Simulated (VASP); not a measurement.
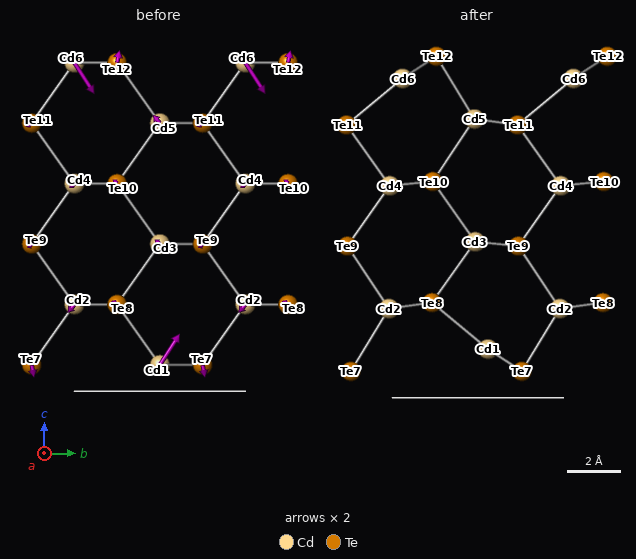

The structure of a slab of composition CdTe before (left) and after (right) a relaxation, at one scale. The purple arrows give the displacements, magnified 2 times.

Style: ball-and-stick. Shown: the cell of the calculation, outlined in the plane, without the vacuum, along the a axis.

The run lets the atoms move in a fixed cell.

Level of theory: Kohn-Sham DFT of a periodic cell, PBEsol, VASP PAW PBE potentials, recommended in VASP 6.6.1.

Input
```
SYSTEM = CdTe
PREC = Accurate
ENCUT = 520
EDIFF = 1E-6
ISMEAR = 0
SIGMA = 0.03
LREAL = .FALSE.
LASPH = .TRUE.
NELM = 80
ALGO = Normal
ISIF = 2
LWAVE = .FALSE.
LCHARG = .FALSE.
LDIPOL = .TRUE.
IDIPOL = 3
DIPOL = 0.5 0.5 0.500
GGA = PS
IBRION = 2
NSW = 80
EDIFFG = -0.02
```

Command:
```bash
cat potpaw_PBE.64/Cd/POTCAR potpaw_PBE.64/Te/POTCAR > POTCAR
mpirun -np 4 vasp_std > vasp.out
```

Summarise the run.

The largest moves relative to the layer's centre, 0.71 Å, are those of Cd1 and Cd6. Cd1 goes at 33° to the normal (+c side). By element the largest moves are Cd 0.71 Å, Te 0.25 Å. The cell doesn't change. Near-neighbour distances that change, for instance: Cd1–Te7 2.813 → 2.764 Å, Cd2–Te9 2.813 → 2.854 Å, Cd2–Te7 2.813 → 2.787 Å, Cd3–Te8 2.813 → 2.835 Å. Among the angles between lasting bonds that change: Cd5–Te12–Cd6 109.5° → 88.9°, Cd1–Te8–Cd3 109.5° → 94.3°, Te7–Cd1–Te8 109.5° → 123.6°. The energy falls by 0.907 eV per cell of the calculation in 17 geometry steps. Largest force component: 0.75 eV/Å at the start, 0.018 eV/Å at the end.

Timing: the PBEsol relaxation behind this (12 atoms in its input) took 28 min of wall time on 4 MPI ranks of Intel Xeon 6975P-C (Granite Rapids). The host was shared with other jobs, which can slow a run.
